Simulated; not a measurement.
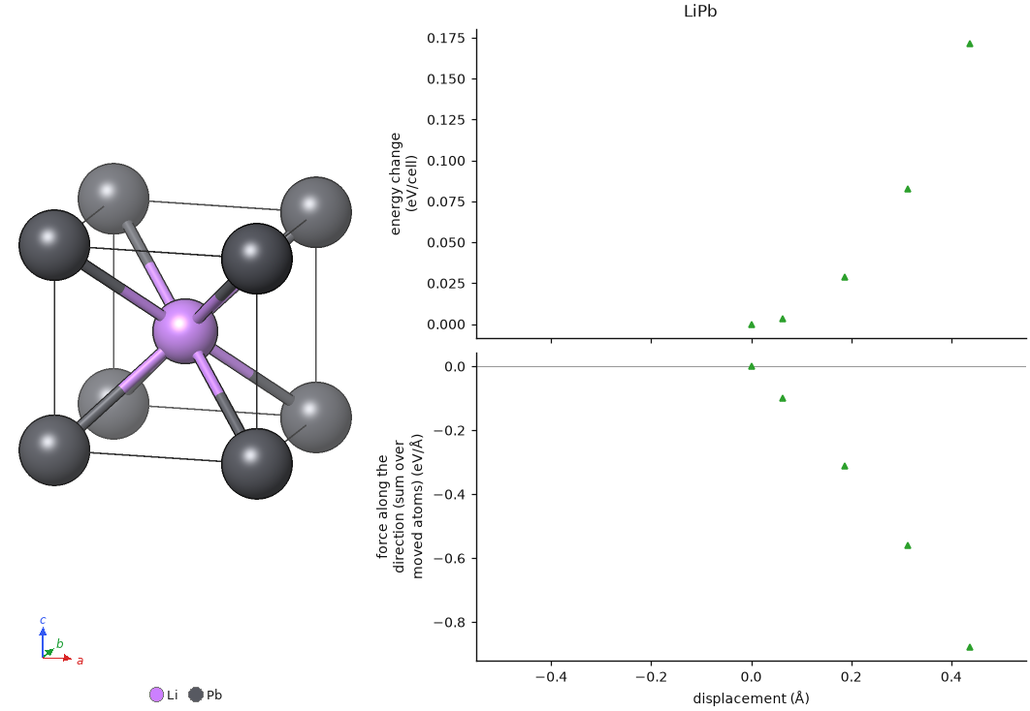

The figure shows the energy change and force along the direction (sum over moved atoms) against displacement for LiPb, space group Pm-3m (No. 221). The cell is drawn beside the plot.

Starting cell:
```xyz
2
Lattice="3.5220 0.0000 0.0000 0.0000 3.5220 0.0000 0.0000 0.0000 3.5220" Properties=species:S:1:pos:R:3 pbc="T T T"
Li    1.7610    1.7610    1.7610
Pb    0.0000    0.0000    0.0000
```

Method: all atoms of one element of a crystal moved along a line, all else fixed, by plane-wave density functional theory with PAW datasets, free energies less that of the undisturbed cell; scalar-relativistic. Level: PBEsol, no spin polarisation.

| setting | value |
| --- | --- |
| wave cutoff | 420 eV |
| k mesh | 14×14×14 |
| occupations | Gaussian |
| smearing width | 0.15 eV |
| k shift | (0, 0, 0) (mesh steps) |
| start | as given |
| moved element | Pb |
| direction | (0.5774, 0.5774, 0.5774) (Cartesian unit vector) |

The points at displacement −0.375, −0.125, 0.25 and 0.5 follow from computed ones by symmetry.

The points at displacement −0.5000 Å, −0.3750 Å, −0.2500 Å, −0.1250 Å, 0.1250 Å, 0.2500 Å, 0.3750 Å and 0.5000 Å are left out of the plot. What values does the calculation give there?

| displacement (Å) | energy change (eV/cell) | force along the direction (sum over moved atoms) (eV/Å) |
| --- | --- | --- |
| −0.5000 | 0.2323 | 1.07 |
| −0.3750 | 0.1220 | 0.71 |
| −0.2500 | 0.0516 | 0.43 |
| −0.1250 | 0.0125 | 0.20 |
| 0.1250 | 0.0125 | −0.20 |
| 0.2500 | 0.0516 | −0.43 |
| 0.3750 | 0.1220 | −0.71 |
| 0.5000 | 0.2323 | −1.07 |

Note: reference crystal is not relaxed.

Run times: 9 of the runs behind this (PBEsol single point; inputs of 2 atoms) took 3.7 to 15 s of wall time each (median 15 s), on one thread of Arm Neoverse V1. Launch command: `dft run input.yaml --threads 1 --pin off --max-ram 2560MiB --backend cpu --events-out ev --progress --plain --runs-dir out`. The hosts were shared, so the times are rough. The program was a development build.
